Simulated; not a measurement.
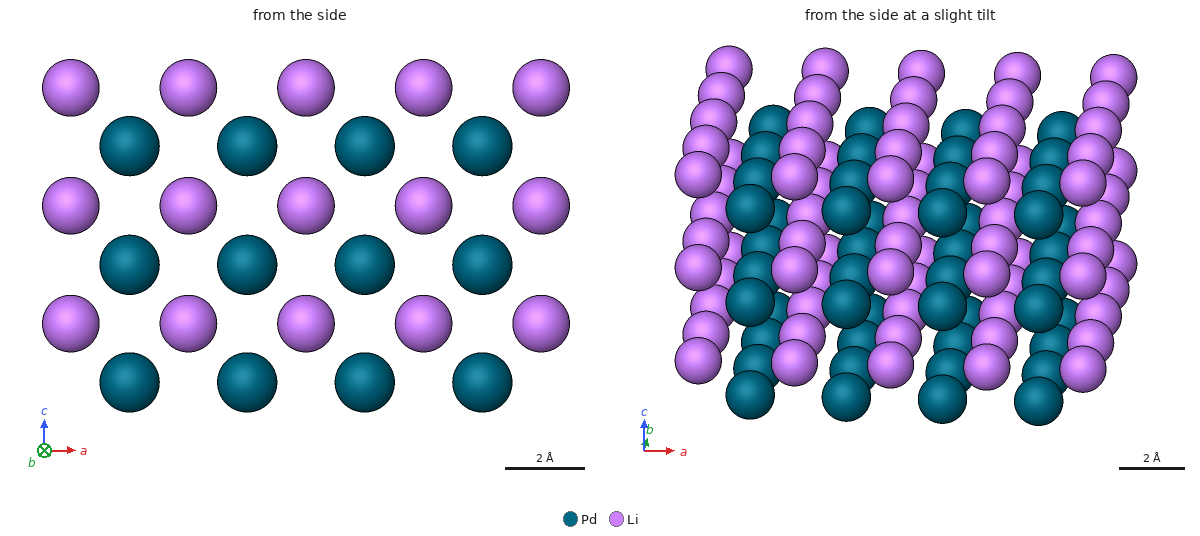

A spheres-only picture of a periodic slab, seen from the side and from the side at a slight tilt. The surface normal points up in side views; the vacuum is left out. 4×4 cells are drawn in the plane, with atoms at the edges repeated.

The cell holds 3 Li, 3 Pd. The slab was cut from bulk LiPd (Pm-3m).

How is each face terminated?

The top face ends in Li, the bottom face in Pd. The faces differ, so the slab can carry a dipole.

What height do the atoms span?

About 7 Å from the lowest to the highest atom.

What is the order of the atomic planes, starting from the top?

Six planes: Li / Pd / Li / Pd / Li / Pd.

Name the surface by its Miller indices.

(1 0 0).

Method used: DFT PBE, scalar-relativistic, plane waves, PAW. It ran with cutoff 420 eV, the zone sampled with 10×10×1 points, Gaussian smearing of 0.1 eV, no spin polarisation.

What is the work function on either side?

2.99 eV at the top and 4.80 eV at the bottom.

The model was built from a structure as deposited in the Crystallography Open Database, from which, or from its relaxed cell, a slab was cut. The atoms were relaxed in a fixed cell with DFT PBE, scalar-relativistic, plane waves, PAW, but for three held in place.

Time and hardware: a run of the PBE relaxation behind this (6 atoms in its input) took 39 s (wall time) on one thread (processor not recorded). The program was a development build.
